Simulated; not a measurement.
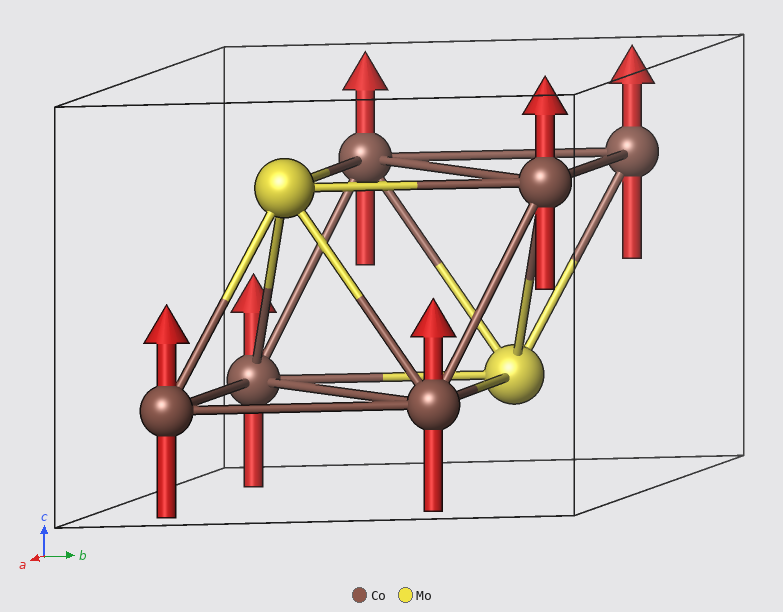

Structure drawing (ball-and-stick), viewed slightly off an axis. Lines trace the edges of the simulation cell. Arrows are the site magnetic moments above 0.25 μB; longer means larger, and red and blue are up and down (without spin-orbit coupling the axis itself is arbitrary).

This is the state reached for Co$_{3}$Mo. Computational set-up: DFT PBE, scalar-relativistic, plane waves, PAW, plane waves to 420 eV, k-grid 12×12×10, Gaussian smearing of 0.1 eV, collinear spins.

What is the magnetic arrangement?

Parallel main moments (within this cell). Site moments: 6 Co +0.4 μB. The net spin moment of the whole cell is 1.9 μB, including what lies between the atoms and on sites without an arrow.

Origin of the cell: a structure as deposited in the Crystallography Open Database. A relaxation with DFT PBE, scalar-relativistic, plane waves, PAW gave the geometry drawn.

A run of the PBE cell relaxation behind this (8 atoms in its input) took 26 min of wall time on one thread of Intel Xeon at 2.5 GHz (Skylake/Cascade Lake), with a peak memory of 1.4 GiB. The host was shared with other jobs. The program was a development build.
